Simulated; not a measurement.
System: antifluorite-type Li2O, space group Fm-3m (No. 225), 3 atoms in the primitive cell; cubic a = 4.654 Å. The screening parameter of a hybrid of HSE form with 25 % short-range exact exchange is varied; a larger ω cuts the exact exchange off at shorter range. Level of theory: built-in PAW, no spin polarisation, no spin-orbit coupling, 5×5×5 k mesh, 420 eV cutoff.

At ω = 0.2 Å⁻¹ the lowest conduction level lies 6.76 eV (Γ) above the valence top at Γ.

### How does this level move from ω = 0.1 Å⁻¹ to ω = 0.3 Å⁻¹?

Γ falls by 0.60 eV.

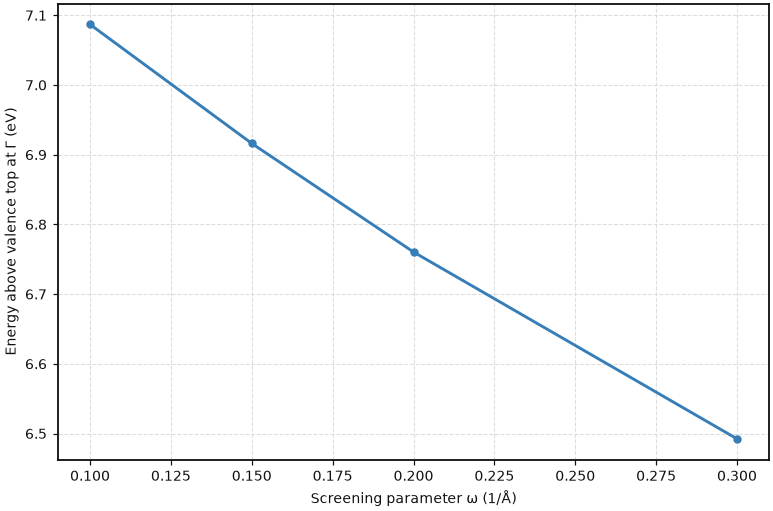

Lowest conduction level at Γ, counted from the valence-band top at Γ.

| screening | Γ (eV) |
| --- | --- |
| ω = 0.1 Å⁻¹ | 7.09 |
| ω = 0.15 Å⁻¹ | 6.92 |
| ω = 0.2 Å⁻¹ | 6.76 |
| ω = 0.3 Å⁻¹ | 6.49 |

The k mesh is coarse, so the values aren't converged, least of all with exact exchange. The PAW data sets were made with another functional. The cell comes from a database of computed structures, and whether it is the stable form of this composition wasn't checked. A mesh with an odd division misses points of the zone boundary, where a smaller gap can lie.

Time and hardware: 4 timed runs behind this (inputs of 3 atoms) took 3.8 s of wall time each, on 2 threads of Arm Neoverse V2. Launch command: `dft run input.yaml --threads 2 --pin off --max-ram 5632MiB --backend cpu --events-out ev --progress --plain --runs-dir out`. The hosts were shared, so the times are rough. The program was a development build.
